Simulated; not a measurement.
LiC: band-structure calculation (part 2 of 2)

The same run, continued: LiC (4 atoms in the cell); DFT, HSE06, plane waves, PAW, no spin polarisation; cutoff 420 eV, 6×6×6 k-mesh, fixed occupations. The structure derives from a Materials Project entry. The geometry comes from this level: r2SCAN (a point of a series of strains). It belongs to a series of runs on one base structure; here: uniaxial_x strain +0.3%.

Geometry of the input (Å; fractional positions):
```
-1.8108  2.4110  2.6789
1.8108  -2.4110  2.6789
1.8108  2.4110  -2.6789
Li 0.7387  0.2387  0.5000
Li 0.2613  0.7613  0.5000
C  0.8704  0.0000  0.8704
C  0.1296  0.0000  0.1296
```

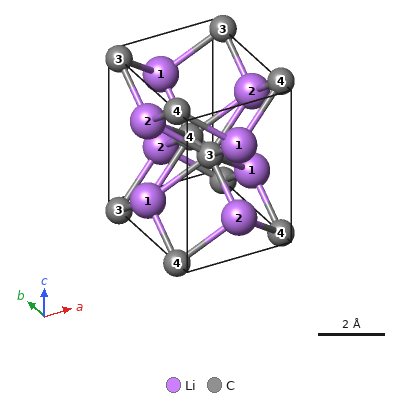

Fig. 1: The input geometry (ball-and-stick view of the cell 2 times as large as that of the calculation, set on its symmetry axes, seen at an oblique angle; atoms are numbered from 1 in the order of the input). An atom can appear more than once, as a periodic image.

Output, continued:
```
--- Per-component energies (eV) ---
  E_band       = -221.826334
  E_kinetic    = 217.915872
  E_local      = -531.254597  (includes V_loc(G=0)·N_el)
  E_nonlocal   = -10.796207
  E_hartree    = 156.193656
  E_xc         = -94.828347
  E_vxc        = -116.904513  (∫ρ·V_xc dr)
  E_exx        = -40.152772  (= α·E_x^exact, valence–valence)
  E_paw        = -221.700291  (= ΣΔE_a)
  E_vpaw       = -12.868674  (= ΣTr[D̂ρ^β])
  E_aug_tail   = 0.000038  (compensation charges beyond the density's cutoff)
  E_ewald      = -386.747474
  E_core_change = -0.034436  (= ΣΔE_core)
  E_smearing   = -0.000000  (= −TS)
  E_closure    = 0.000000  (closes the sum)
  Σ components = -911.404557   (vs F -911.404557, Δ=0.00e0)
--- Forces (eV/Å), atoms counted from 1 ---
  atom   1  Li     0.00000000     0.00000000    -0.02389352
  atom   2  Li    -0.00000000    -0.00000000     0.02389352
  atom   3  C      0.00000000     0.22042449    -0.00000000
  atom   4  C     -0.00000000    -0.22042449     0.00000000
  max |Σ_I F_I| component: 0.00e0 eV/Å
--- Stress (GPa, compression-positive) ---
       -0.227252       0.000000       0.000000
        0.000000      -1.475573      -0.000000
        0.000000      -0.000000      -0.341636
  P = ⅓ Tr σ = -0.6815 GPa (-6.815 kbar)
--- Band table (eV; the first three rows and the last of 46) ---
  k-point 0: bands = ["-45.7937", "-45.7466", "-13.3147", "-2.2330", "-1.9400", "0.0006", "0.0981", "4.8470", "8.3810", "9.3204", "11.4781", "11.9927"]
  k-point 1: bands = ["-45.7910", "-45.7482", "-13.2306", "-2.9204", "-1.2583", "-0.3518", "-0.2551", "5.4552", "7.3226", "9.8347", "11.2871", "12.0754"]
  k-point 2: bands = ["-45.7857", "-45.7513", "-13.0544", "-3.3940", "-1.4725", "-0.9181", "-0.2146", "5.5870", "6.6334", "11.0126", "11.9792", "12.5944"]
  k-point 45: bands = ["-45.7747", "-45.7622", "-12.9677", "-4.1542", "-1.9337", "-0.8497", "-0.8038", "8.6435", "9.8284", "9.8448", "11.0331", "13.6639"]
```

File bands.tsv:
```
# k_distance	band_0	band_1	band_2	band_3	band_4	band_5	band_6	band_7	band_8	band_9	band_10	band_11
# fermi_ev = 0.098092
# lock_threshold_ev = 1e-6
# [0, 0, 0] at k_distance = 0.000000
# [0.5, 0.5, -0.5] at k_distance = 1.172729
# [0.3635488974, 0.6364511026, -0.3635488974] at k_distance = 1.646188
# [-0.3635488974, 0.3635488974, 0.3635488974] at k_distance = 3.059062
# [0.4524986438, -0.4524986438, 0.4524986438] at k_distance = 4.785868
# [0.5475013562, 0.4524986438, -0.4524986438] at k_distance = 6.363611
# [0, 0.5, 0] at k_distance = 7.417945
# [0.25, 0.25, 0.25] at k_distance = 8.069464
# [0.5, 0, 0] at k_distance = 8.936915
# levels_relative_to = fermi_ev
# free_energy_ev = -911.404557
# largest_residual_norms_ev = 1.379e-4 2.237e-4 1.616e-4 2.642e-4 2.659e-4 4.336e-4 4.436e-4 5.098e-4 5.675e-4 6.920e-4 6.925e-4 1.175e-3
0.000000	-45.891807	-45.844728	-13.412798	-2.331046	-2.038139	-0.097455	0.000000	4.748875	8.282938	9.222344	11.379985	11.894648
1.172729	-45.872808	-45.860304	-13.065814	-4.252305	-2.031817	-0.947815	-0.901866	8.545449	9.730333	9.746692	10.935020	13.565758
1.646188	-45.875484	-45.856839	-13.026454	-3.780781	-1.866589	-1.764365	-0.734978	7.856769	8.433640	8.713512	12.562246	13.331383
3.059062	-45.875484	-45.856839	-13.026454	-3.780781	-1.866589	-1.764365	-0.734978	7.856769	8.433640	8.713512	12.562246	13.331383
4.785868	-45.873216	-45.859947	-13.072379	-4.272888	-2.006371	-0.923922	-0.829522	8.542355	9.608899	9.616966	10.869056	13.631504
6.363611	-45.873216	-45.859947	-13.072379	-4.272888	-2.006371	-0.923922	-0.829522	8.542355	9.608899	9.616966	10.869056	13.631504
7.417945	-45.872113	-45.860352	-13.063912	-2.920400	-2.721163	-0.934522	-0.638256	4.965414	9.317537	9.803777	10.395130	13.945102
8.069464	-45.871978	-45.860191	-13.052243	-3.514966	-2.076713	-1.591257	-0.017509	5.566812	7.584288	11.261017	12.442370	13.107414
8.936915	-45.873443	-45.861182	-13.219767	-4.380580	-0.758103	-0.499773	-0.400987	7.099095	7.858897	10.083562	10.197826	12.870179
```

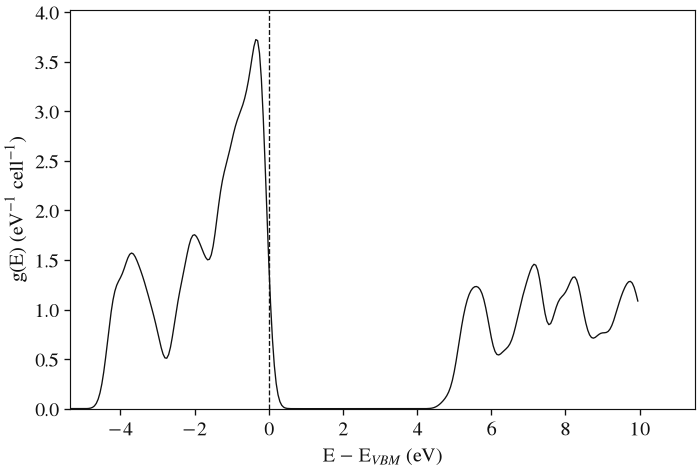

Fig. 2: Density of states (the curve is built from the levels of the k mesh with Gaussians 0.4 eV wide, which also blur the band edges), with energies from the valence-band top. There is a gap of 4.75 eV on the k-point mesh. Small ripples come from the finite k-point mesh.

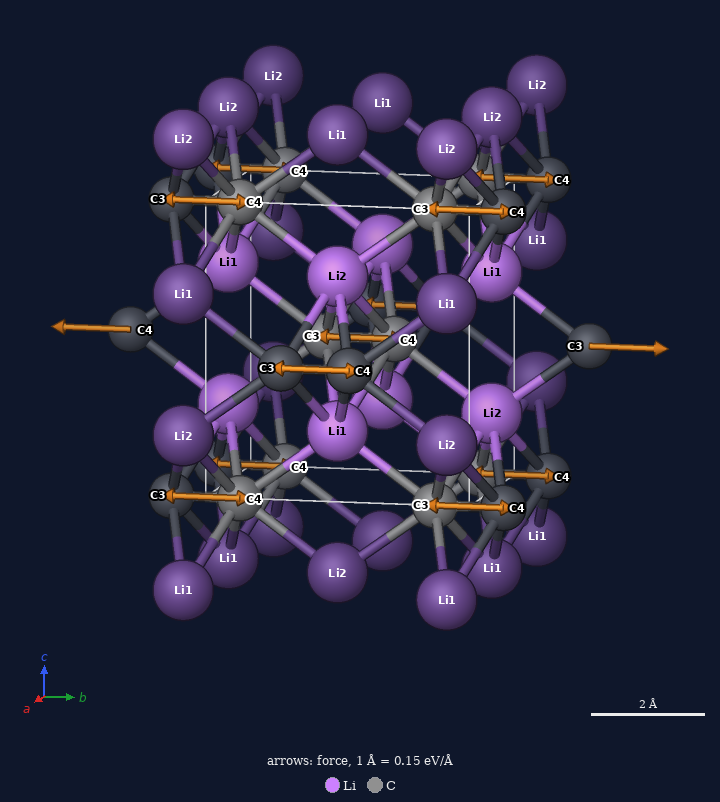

Fig. 3: Forces on the atoms as orange arrows (ball-and-stick view of the cell 2 times as large as that of the calculation, set on its symmetry axes, seen slightly off an axis; neighbours outside the cell are drawn fainter; atoms are numbered from 1 in the order of the input). The largest act on C3, C4 (0.22 eV/Å). The geometry is not a stationary point of this energy.

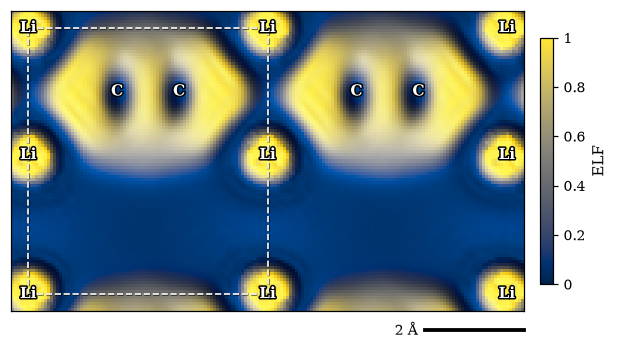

Fig. 4: ELF on the (100) plane of the conventional cell. Atoms in the plane: Li and C. C–C (1.25 Å): the ELF peaks at about 0.90 between the atoms (inside overlapping PAW spheres, so only a guide); a double or triple bond. Li–C (2.20 Å): the ELF is about 0.85 at the midpoint. The strong features right at Li lie inside the PAW spheres (semicore, d or f shells) and say nothing about bonding. The fields are those of the smooth PAW valence density.

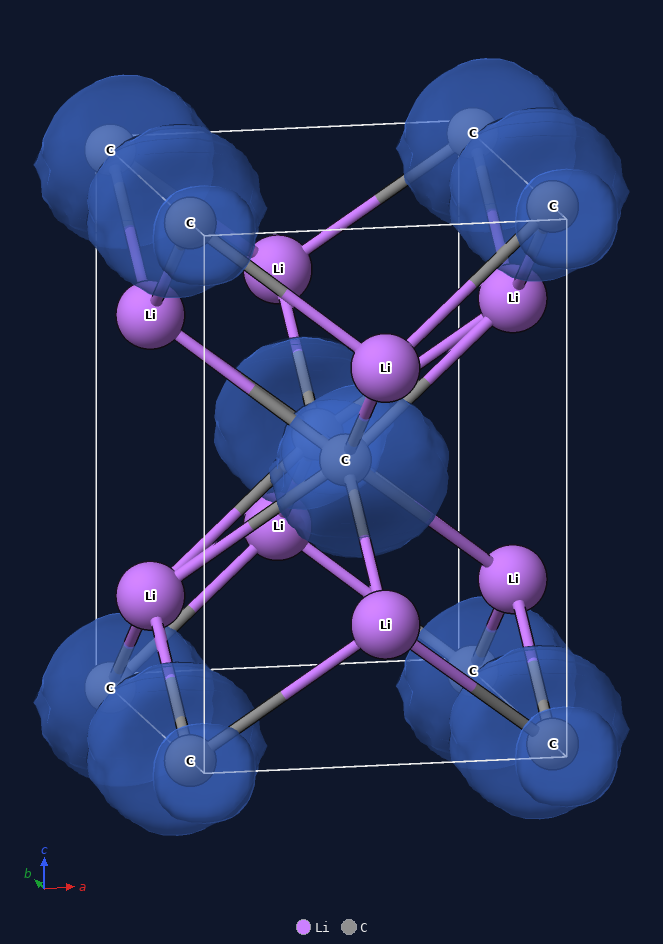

Fig. 5: Isosurface of the ELF at 0.85 (blue), seen slightly off an axis. Core shells and regions of very low density are left out. Sticks mark near contacts. The outline is the cell set on symmetry axes. Along the contacts the grid gives the following. C–C (1.25 Å): the ELF peaks at about 0.90 between the atoms (inside overlapping PAW spheres, so only a guide); a double or triple bond. Li–C (2.20 Å): the ELF is about 0.85 at the midpoint.

Results in brief:

| quantity | value |
| --- | --- |
| outcome | converged |
| space group (tolerance 0.01 Å) | Immm (71) |
| electrons treated | 14 |
| free energy | −911.4046 eV |
| Fermi energy | 0.098 eV |
| gap on the k-point mesh | 4.75 eV |
| pressure | −0.68 GPa |
| largest force (length of the vector) | 0.220 eV/Å |
| wall time | 31 s (CPU time 1.9 min) |
| peak memory | 1.4 GiB |

The program warns: the exchange loop's threshold is looser than advised for the stress; the SCF threshold is looser than advised for the printed stress.

Hardware used: 4 threads of Arm Neoverse V2. The host was shared, and the program was a development build.
